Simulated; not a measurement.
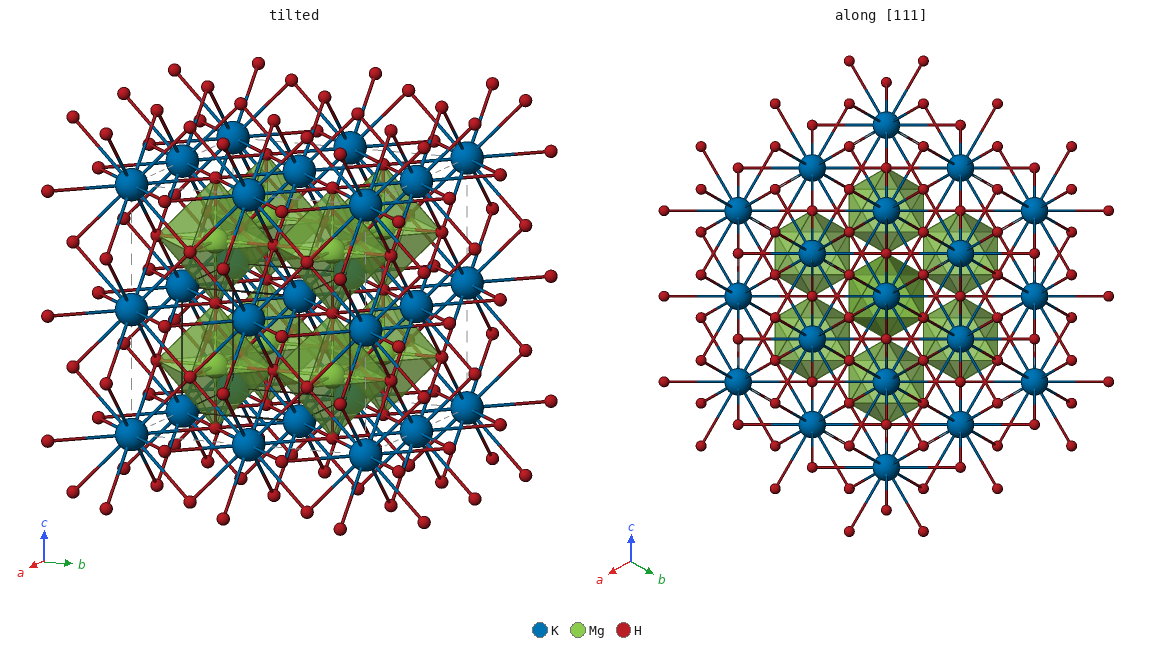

A polyhedral rendering, viewed slightly off an axis and along [111]. 2×2×2 cells are drawn; the solid outline is the conventional unit cell. A few atoms beyond the faces are included.

Notes on the structure:

Formula: KMgH$_{3}$. The lattice is primitive cubic and the space group Pm-3m (No. 221). Structure type: cubic perovskite. Atoms per cell: 5 (1 K, 1 Mg, 3 H). The polyhedra are MgH6 octahedra; they share corners. K is coordinated by twelve H in a cuboctahedral arrangement. Mg sits among six H in an octahedral arrangement. About every H there are four K and two Mg in a distorted octahedral arrangement. The bonds build a three-dimensional framework.

It goes back to a structure as deposited in the Crystallography Open Database. The cell was then strained or its atoms displaced on purpose. The program was used for an electronic-structure calculation on it.

At this level of theory the cell isn't at rest (compressed, at 14 GPa), so its distances can differ from those at equilibrium, the more so the softer the solid.

Time and hardware: the PBE single point behind this (5 atoms in its input) took 1.7 s of wall time on one thread (processor not recorded). The program was a development build.
